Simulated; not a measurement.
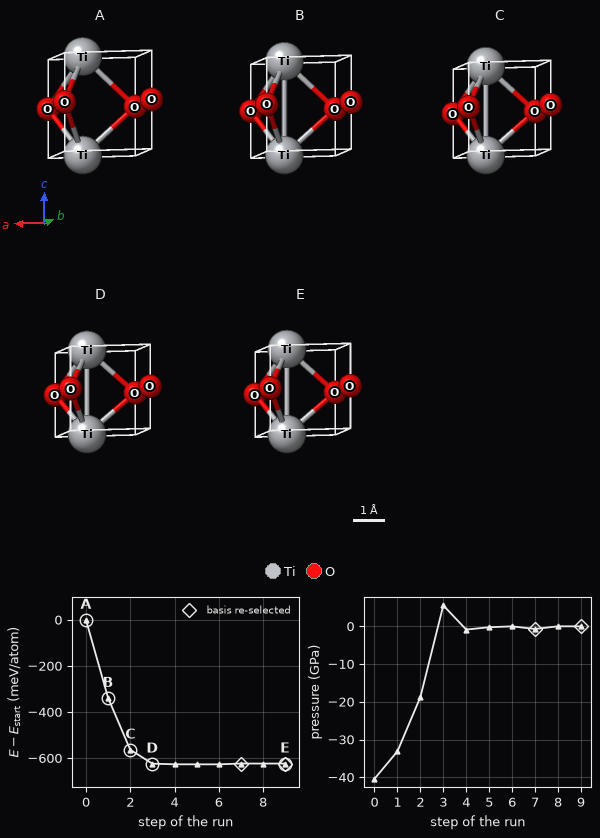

Frames of a relaxation of crystalline TiO (set up in P-6m2), marked on the history of the run. Style: ball-and-stick. Shown: the cell of the calculation, from a free direction.

Case: relaxed functional: PBEsol.

The calculation used DFT PBEsol, scalar-relativistic, plane waves, PAW.

The input:
```yaml
crystal:
  lattice:
    - [3.0309987015, 0.0, 0.0]
    - [-1.5154993507, 2.6249218743, 0.0]
    - [0.0, 0.0, 3.2377]
  atoms:
    - { symbol: Ti, position: [0.6666666667, 0.3333333333, 0.0] }
    - { symbol: O, position: [0.0, 0.0, 0.5] }
basis:
  ecutwfc: 420
kpoints:
  mp_grid: { grid: [18, 18, 14] }
hamiltonian:
  xc: pbesol
scf:
  occupations: { method: gaussian, width: 0.1 }
output:
  forces: true
  stress: true
  eigenvalues: true
  write_density: true
  write_potential: true
  elf: true
  volumetric_format: npy
relax:
  adjacent_minimum: "off"
  f_tol: 0.01
  max_steps: 60
  cell: { stress_tol: 0.05 }
```

Launched with:
```bash
dft run input.yaml --threads 1 --pin off --max-ram 2560MiB --backend cpu --events-out ev --progress --plain --runs-dir out
```

> What happens along the run?

The atoms keep their places relative to the cell (all moves are under 0.005 Å). The volume changes by −26.9 %, with a = b 3.031 → 2.789 Å (−8.0 %), c 3.238 → 2.794 Å (−13.7 %). Near-neighbour distances that change, for instance: Ti1–Ti1 3.238 → 2.794 Å, Ti1–O2 2.384 → 2.132 Å, Ti1–Ti1 (another image) 3.031 → 2.789 Å. Among the angles between lasting bonds that change: Ti1–O2–Ti1 85.5° → 81.9°, Ti1–O2–Ti1 78.9° → 81.7°. The space group stays P-6m2 (No. 187). The energy falls by 624 meV per atom in 7 accepted moves (9 points after the start). All forces vanish by symmetry, so only the cell relaxes. Pressure: −40.40 GPa at the start and 0.00 GPa at the end. The SCF was repeated twice at an unchanged geometry on a basis and grid sized afresh for the cell, which shifted the energy by 3.5 meV per atom at most. Energy changes below include the shifts from bases selected anew. From step 0 to 1: volume −10.6 %, energy −339 meV per atom. From step 1 to 2: volume −10.6 %, energy −224 meV per atom. From step 2 to 3: volume −10.2 %, energy −60.8 meV per atom. From step 3 to 9: volume +1.8 %, energy +0.5 meV per atom.

Time and hardware: the PBEsol cell relaxation behind this (2 atoms in its input) needed 85 s (wall time) on one thread of Intel Xeon Platinum 8488C (Sapphire Rapids), with a peak memory of 0.47 GiB. The host was shared, and the program was a development build.
